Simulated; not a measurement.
## Run report: Ta2Ni, band-structure calculation

Ta2Ni (6 atoms in the cell), computed with DFT PBEsol, scalar-relativistic, plane waves, PAW, no spin polarisation.

The structure derives from an entry of the Crystallography Open Database. Figures and captions count atoms from 1; the log counts them from 0 in places.

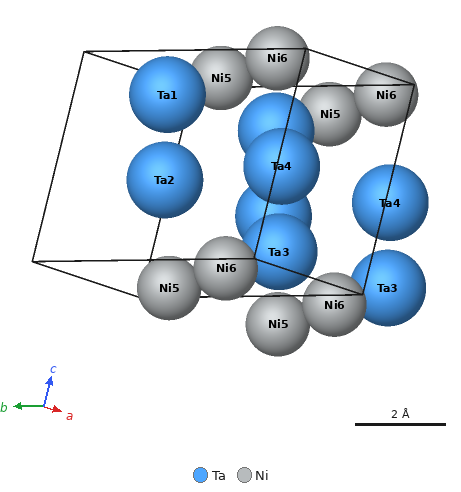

**Figure 1.** The structure as given in the input (spheres-only view of the cell of the calculation, repeated 2 × 1 × 1, seen at an oblique angle; atoms are numbered from 1 in the order of the input). An atom can appear more than once, as a periodic image.

### Results in brief

| quantity | value |
| --- | --- |
| outcome | converged |
| space group (tolerance 0.01 Å) | I4/mcm (140) |
| electrons treated | 88 |
| free energy | −50837.4987 eV |
| Fermi energy | 19.280 eV |
| gap on the k-point mesh | none (metallic) |
| pressure | −0.01 GPa |
| largest force (length of the vector) | under 0.001 eV/Å |
| hardware | 1 thread of Arm Neoverse V1, 24 GiB of memory available, shared host |
| wall time | 3.2 min |
| peak memory | 1 GiB |

### Remarks

The run has no spin polarisation, so a magnetic state may lie lower. Spin–orbit coupling is left out, which matters for Ta.

### The input
```yaml
crystal:
  lattice:
    - [-3.0807111462, 3.0807111462, 2.4046733549]
    - [3.0807111462, -3.0807111462, 2.4046733549]
    - [3.0807111462, 3.0807111462, -2.4046733549]
  atoms:
    - { symbol: Ta, position: [0.1587898515, 0.6587898515, 0.817579703] }
    - { symbol: Ta, position: [0.6587898515, 0.8412101485, 0.5] }
    - { symbol: Ta, position: [0.8412101485, 0.3412101485, 0.182420297] }
    - { symbol: Ta, position: [0.3412101485, 0.1587898515, 0.5] }
    - { symbol: Ni, position: [0.75, 0.75, 0.0] }
    - { symbol: Ni, position: [0.25, 0.25, 0.0] }
basis:
  ecutwfc: 420
kpoints:
  mp_grid: { grid: [10, 10, 10] }
  band_path:
    path:
      - [[0.0, 0.0, 0.0], [0.0, 0.0, 0.5], [-0.5, 0.5, 0.5], [0.0, 0.0, 0.0], [0.40231765, 0.40231765, -0.40231765]]
      - [[-0.40231765, 0.59768235, 0.40231765], [-0.5, 0.5, 0.5]]
      - [[0.0, 0.0, 0.5], [0.25, 0.25, 0.25], [0.0, 0.5, 0.0], [0.0, 0.0, 0.0]]
    npoints: 14
hamiltonian:
  xc: pbesol
scf:
  occupations: { method: gaussian, width: 0.1 }
  n_extra_bands: 15
output:
  forces: true
  stress: true
  eigenvalues: true
  populations: true
  dos: { projected: true, de: 0.02, nscf_kmesh: { grid: [15, 15, 15] } }
  bader: true
  write_density: true
  write_potential: true
  elf: true
  volumetric_format: npy
```

Launch command:
```bash
dft run input.yaml --threads 1 --pin off --max-ram 2560MiB --backend cpu --events-out ev --progress --plain --runs-dir out
```

### The program's output
```
scf.n_extra_bands = 15 over 44 filled bands (N_el = 88.0): the run solves 59 bands
Engine: dft, aarch64-unknown-linux-gnu
Pseudopotentials: kind: paw
Pseudopotential: Ta, paw, valence charge 13, recommended cutoff 420 eV (normal), Ta.paw
Pseudopotential: Ni, paw, valence charge 18, recommended cutoff 420 eV (normal), Ni.paw
Functional definition: PBEsol
  exchange = pbesol_x
  correlation = pbesol_c
Crystal: 6 atoms, lattice volume = 91.289 Å³
Basis set: ecut = 420 eV, 1761 PW (Γ), exchange–correlation on 72×72×72 points (8 copies of the dense FFT grid, shifted against one another)
Bands: 59, of which v1, the nominal top of the filled ones, is band 44 counted from 1 (43 counted from 0)
Symmetry: 16 space group operations
Space group: I4/mcm (ITA 140), of the structure as read, at distance tolerance 4.5e-5 Å
k-points: 102 of 1000
Non-local potential: Ta, projectors of the file, l = 0: 3, l = 1: 2, l = 2: 2, l = 3: 1
Non-local potential: Ni, projectors of the file, l = 0: 3, l = 1: 2, l = 2: 3, l = 3: 1
PAW form: soft (Blöchl's): semilocal exchange-correlation on the pseudo side does not see the compensation charge
PAW frozen core: Ta, regenerated for the run's functional, and the local potential with it (the file was generated under x = pbe(κ = 0.804, μ = 0.2195149727645171), c = pbe(β = 0.06672455060314922))
PAW frozen core: Ni, regenerated for the run's functional, and the local potential with it (the file was generated under x = pbe(κ = 0.804, μ = 0.2195149727645171), c = pbe(β = 0.06672455060314922))
PAW one-centre angular grid: Ta, 590 points (default); XC on 64 Gauss nodes
PAW one-centre angular grid: Ni, 590 points (default); XC on 64 Gauss nodes
Initial density: superposition of atomic densities (neutral atoms: chi_scale 0, normalization atom), corrected by the library's trained network
Initial wavefunctions: pseudopotential atomic-orbital guess
Functional: x = pbesol(κ = 0.804, μ = 0.12345679012345678), c = pbesol(β = 0.046)
SCF iter   1: F=—  HF=-50837.534366 eV  |F-HF|=—  |Δ(HF+E_count)|=         —  Δρ=2.71e-2  dr2=4.66e-1  ethr=1.77e-3  ⟨swp⟩=5.0  Hψ=20268  notcnv=0  defer=187
preconditioner: auto → Kerker (q_TF=auto, 2.712 Å⁻¹)  [metal: Δε(μ)=0.011 eV  Ē_g=6.186 eV  σ=0.100 eV  W_gap=0.06  n_scr=34 (ndim 8)  ℏωp=24.6 eV  f_vac=0.000  D(μ)=5.72/eV (n_scr^D=70)]
SCF iter   2: F=—  HF=-50837.503194 eV  |F-HF|=—  |Δ(HF+E_count)|=   3.12e-2  Δρ=8.39e-3  dr2=5.29e-2  ethr=5.29e-4  ⟨swp⟩=2.0  Hψ=7547  notcnv=0  defer=581
SCF iter   3: F=—  HF=-50837.499239 eV  |F-HF|=—  |Δ(HF+E_count)|=   3.95e-3  Δρ=2.30e-3  dr2=5.31e-3  ethr=6.02e-5  ⟨swp⟩=1.0  Hψ=5189  notcnv=0  defer=581
SCF iter   4: F=—  HF=-50837.498691 eV  |F-HF|=—  |Δ(HF+E_count)|=   5.48e-4  Δρ=3.14e-4  dr2=7.58e-5  ethr=6.04e-6  ⟨swp⟩=1.8  Hψ=6447  notcnv=0  defer=581
SCF iter   5: F=—  HF=-50837.498682 eV  |F-HF|=—  |Δ(HF+E_count)|=   9.37e-6  Δρ=1.08e-4  dr2=7.29e-6  ethr=8.61e-8  ⟨swp⟩=2.0  Hψ=9070  notcnv=0  defer=581
SCF iter   6: F=—  HF=-50837.498683 eV  |F-HF|=—  |Δ(HF+E_count)|=   7.93e-7  Δρ=2.72e-5  dr2=5.90e-7  ethr=8.28e-9  ⟨swp⟩=2.3  Hψ=8002  notcnv=0  defer=581
SCF iter   7: F=-50837.498683 eV  HF=-50837.498683 eV  |F-HF|=1.98e-8  |Δ(HF+E_count)|=   3.04e-8  Δρ=5.44e-6  dr2=2.67e-8  ethr=1.14e-10  ⟨swp⟩=13.4  Hψ=41731  notcnv=0
SCF 1 converged in 7 iterations: F = -50837.498683 eV  dr2 = 2.67e-8
  greatest PAW one-centre occupation: 1.000 electrons in one spin orbital (limit 2), on the Ni atom at site 5 (counted from 0), in its partial waves of l = 1
```

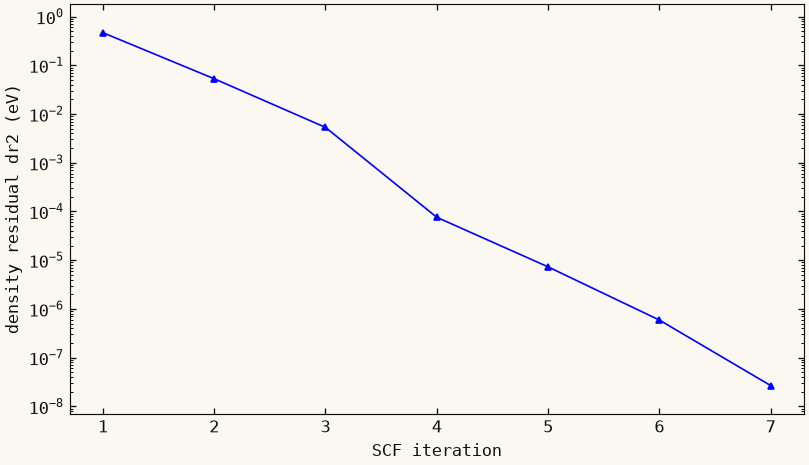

**Figure 2.** Convergence of the self-consistent field: density residual dr2 against the SCF iteration. The residual falls at every step.

```
NSCF: frozen V_eff on 115 k-points
NSCF: frozen V_eff on 288 k-points
SCF converged after 7 iterations
Free energy (F): -50837.498683 eV
Harris-Foulkes:  -50837.498683 eV  (|F-HF|=1.98e-8)
Internal energy: -50837.468752 eV  (E = F + TS)
E sigma→0 (E₀):  -50837.483717 eV
Entropy (-TS):   -0.029931 eV (-4.989 meV/atom)
Fermi energy:    19.279914 eV
--- Per-component energies (eV) ---
  E_band       = -952.089549
  E_kinetic    = 2031.629477
  E_local      = -10687.612141  (includes V_loc(G=0)·N_el)
  E_nonlocal   = 1325.157054
  E_hartree    = 4451.626603
  E_xc         = -1040.739562
  E_vxc        = -1038.956359  (∫ρ·V_xc dr)
  E_paw        = -36267.529685  (= ΣΔE_a)
  E_vpaw       = -1485.574723  (= ΣTr[D̂ρ^β])
  E_aug_tail   = 0.001684  (compensation charges beyond the density's cutoff)
  E_ewald      = -10651.251345
  E_core_change = 1.249164  (= ΣΔE_core)
  E_smearing   = -0.029931  (= −TS)
  E_closure    = -0.000000  (closes the sum)
  Σ components = -50837.498683   (vs F -50837.498683, Δ=0.00e0)
--- Forces (eV/Å), atoms counted from 1 ---
  atom   1  Ta     0.00004852     0.00004852     0.00000000
  atom   2  Ta    -0.00004852     0.00004852     0.00000000
  atom   3  Ta    -0.00004852    -0.00004852     0.00000000
  atom   4  Ta     0.00004852    -0.00004852     0.00000000
  atom   5  Ni    -0.00000000     0.00000000     0.00000000
  atom   6  Ni     0.00000000     0.00000000     0.00000000
  max |Σ_I F_I| component: 1.21e-17 eV/Å
--- Stress (GPa, compression-positive) ---
       -0.012300      -0.000000       0.000000
       -0.000000      -0.012300       0.000000
       -0.000000      -0.000000      -0.001604
  P = ⅓ Tr σ = -0.0087 GPa (-0.087 kbar)
--- Band table (eV; the first three rows and the last of 102) ---
  k-point 0: bands = ["-84.2701", "-84.2522", "-48.2344", "-48.1820", "-48.1247", "-48.1247", "-44.9273", "-44.7672", "-44.7672", "-44.7588", "-44.7503", "-44.7503", "-15.0493", "-15.0337", "-14.9149", "-14.9149", "-14.8262", "-14.8262", "-14.6808", "-14.6465", "-14.6321", "-14.2950", "-14.2950", "-14.2862", "10.5568", "14.6532", "14.7004", "15.0467", "15.0467", "15.8357", "16.4321", "16.5665", "16.6036", "17.0221", "17.3223", "17.3223", "17.4831", "17.4831", "17.7111", "18.2007", "18.2007", "18.4560", "18.8899", "18.8899", "19.4066", "19.5830", "20.2738", "20.8242", "20.8285", "20.8902", "20.8902", "23.4904", "23.7513", "23.7513", "24.6881", "25.7740", "26.3605", "26.9628", "26.9628"]
  k-point 1: bands = ["-84.2701", "-84.2522", "-48.2329", "-48.1819", "-48.1267", "-48.1247", "-44.9272", "-44.7672", "-44.7669", "-44.7588", "-44.7503", "-44.7503", "-15.0425", "-15.0372", "-14.9352", "-14.9154", "-14.8246", "-14.8128", "-14.6551", "-14.6443", "-14.6358", "-14.3137", "-14.2953", "-14.2910", "10.6735", "14.5821", "14.7135", "15.1049", "15.1168", "15.7110", "16.3822", "16.4146", "16.5478", "16.9725", "17.3181", "17.4875", "17.4930", "17.5265", "17.6612", "18.1549", "18.1693", "18.4710", "18.7905", "18.9182", "19.4535", "19.5352", "20.3685", "20.8407", "20.8609", "20.8876", "20.9248", "23.5453", "23.6351", "23.8665", "24.7175", "25.8509", "26.1292", "26.5126", "27.0425"]
  k-point 2: bands = ["-84.2701", "-84.2522", "-48.2285", "-48.1811", "-48.1323", "-48.1248", "-44.9270", "-44.7673", "-44.7662", "-44.7588", "-44.7503", "-44.7503", "-15.0540", "-15.0089", "-14.9766", "-14.9167", "-14.8188", "-14.7840", "-14.6601", "-14.6253", "-14.5977", "-14.3647", "-14.3056", "-14.2964", "11.0143", "14.3858", "14.8835", "15.1691", "15.2633", "15.4051", "16.0193", "16.3914", "16.5033", "16.7524", "17.1840", "17.4879", "17.4990", "17.6478", "17.6573", "18.1571", "18.2290", "18.5249", "18.5335", "19.0094", "19.4042", "19.5387", "20.6120", "20.7436", "20.8838", "20.9694", "21.2189", "23.3659", "23.6777", "24.0633", "24.7958", "25.4052", "25.8252", "26.3348", "27.0616"]
  k-point 101: bands = ["-84.2701", "-84.2522", "-48.1724", "-48.1724", "-48.1721", "-48.1539", "-44.9255", "-44.7648", "-44.7648", "-44.7588", "-44.7502", "-44.7502", "-15.2056", "-15.0475", "-14.9165", "-14.7489", "-14.7194", "-14.7194", "-14.6997", "-14.5494", "-14.4951", "-14.4951", "-14.4200", "-14.4200", "14.1447", "14.4758", "14.4758", "14.7442", "14.8044", "15.7553", "15.7553", "16.0408", "16.2225", "16.2441", "16.2656", "16.4283", "17.3036", "17.3036", "17.5277", "17.6409", "18.1142", "18.1142", "18.7275", "19.5272", "20.0439", "20.0439", "20.1247", "20.9209", "21.6314", "21.6826", "22.1018", "22.1018", "23.6357", "23.9357", "24.1326", "24.1326", "24.3890", "24.4063", "24.4063"]
--- Löwdin populations: 6 sites ---
  site symbol       q [e]
     0     Ta     12.9695
     1     Ta     12.9695
     2     Ta     12.9695
     3     Ta     12.9695
     4     Ni     17.6185
     5     Ni     17.6185
  spilling = 0.010057 (of n_electrons = 88.000000)
--- Bader charges: 6 sites ---
  site symbol  charge [e]  shift [e]
     0     Ta      0.5610     0.0001
     1     Ta      0.5609     0.0001
     2     Ta      0.5610     0.0001
     3     Ta      0.5609     0.0001
     4     Ni     -1.1222     0.0002
     5     Ni     -1.1217     0.0002
  estimated error of the sums over rays = 6.5e-4 e
```

### File bader_charges.tsv
```
# site	symbol	x_ang	y_ang	z_ang	partial_charge_e	electrons	volume_ang3	relative_density_drop	shared_charge_e	partial_wave_shift_e
# quadrature_error_electrons = 6.5e-4
0	Ta	4.0591	0.9784	0.0000	0.56103	72.43897	16.09	-	0.56103	0.00011
1	Ta	2.1023	0.9784	2.4047	0.56094	72.43906	16.09	-	0.56094	0.00011
2	Ta	-0.9784	2.1023	2.4047	0.56102	72.43898	16.09	-	0.56102	0.00011
3	Ta	0.9784	2.1023	0.0000	0.56092	72.43908	16.09	-	0.56092	0.00011
4	Ni	0.0000	0.0000	3.6070	-1.12223	29.12223	13.46	-	-1.12223	0.00021
5	Ni	0.0000	0.0000	1.2023	-1.12169	29.12169	13.45	-	-1.12169	0.00021
```

### File populations.tsv
```
# site	symbol	l	j	q
# orbitals = lowdin
# n_electrons = 88.000000
# spilling = 0.010057
0	Ta	0_5S	-	1.957218
0	Ta	0_6S	-	0.906153
0	Ta	1_5P	-	5.985355
0	Ta	2_5D	-	4.120747
1	Ta	0_5S	-	1.957218
1	Ta	0_6S	-	0.906153
1	Ta	1_5P	-	5.985355
1	Ta	2_5D	-	4.120747
2	Ta	0_5S	-	1.957218
2	Ta	0_6S	-	0.906153
2	Ta	1_5P	-	5.985355
2	Ta	2_5D	-	4.120747
3	Ta	0_5S	-	1.957218
3	Ta	0_6S	-	0.906153
3	Ta	1_5P	-	5.985355
3	Ta	2_5D	-	4.120747
4	Ni	0_3S	-	1.988920
4	Ni	0_4S	-	0.870307
4	Ni	1_3P	-	5.995302
4	Ni	2_3D	-	8.764006
5	Ni	0_3S	-	1.988920
5	Ni	0_4S	-	0.870307
5	Ni	1_3P	-	5.995302
5	Ni	2_3D	-	8.764006
```

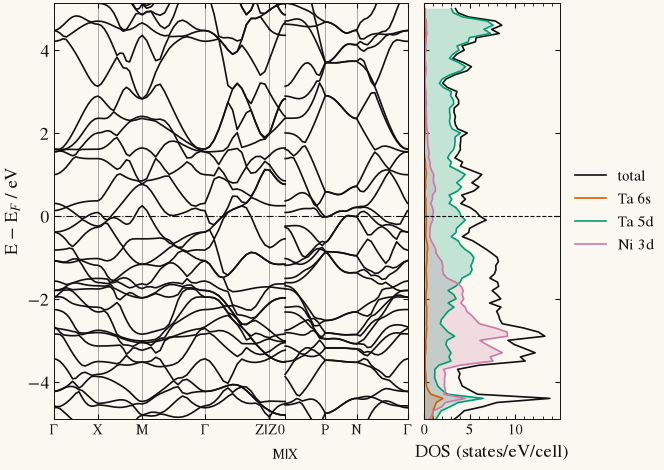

**Figure 3.** Band structure along Γ–X–M–Γ–Z|Z0–M|X–P–N–Γ and density of states (projected on Löwdin-orthogonalised atomic shells), with energies from the Fermi level. Bands cross the Fermi level: a metal at this level of theory.

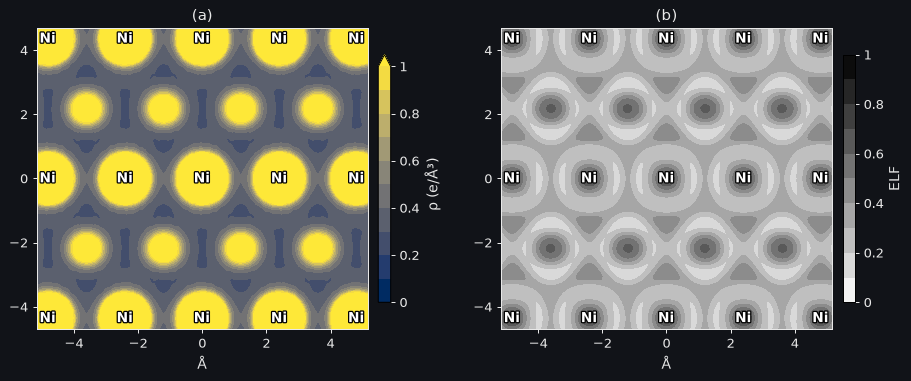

**Figure 4.** (a) valence pseudo-density; (b) electron localisation function on the (110) plane of the conventional cell. Atoms in the plane: Ni. Ni–Ni (2.40 Å): ρ at the midpoint is about 0.41 e/Å³; the ELF is about 0.30 at the midpoint; no shared electron pair. Away from the nuclei the density in this plane falls to 0.28 e/Å³ at its lowest. The strong features right at Ni lie inside the PAW spheres (semicore, d or f shells) and say nothing about bonding. The fields are those of the smooth PAW valence density.

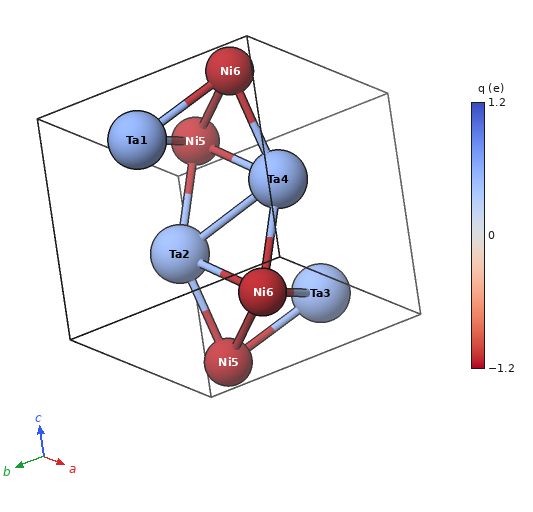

**Figure 5.** Bader charges, as the colour of each atom (ball-and-stick view of the cell of the calculation, seen at an oblique angle; atoms are numbered from 1 in the order of the input). By element: Ta +0.56 and Ni −1.12 e.
